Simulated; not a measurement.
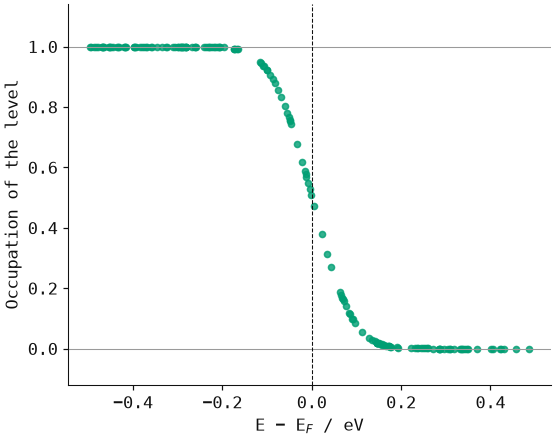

Occupations of the one-electron levels of the k mesh against their energy, from a run on FeGe, space group P2_13 (No. 198), 8 atoms in the cell, with the program.

> Name the smearing function and its width.

Gaussian smearing with a width of 0.1 eV. The occupations stay between 0 and 1 and die off fast, as an error function; the slope at the Fermi level is 1/(√π × width).

The run behind this (8 atoms in its input) took 78 s of wall time on one thread of Arm Neoverse V2. The host was shared with other jobs. The program was a development build.
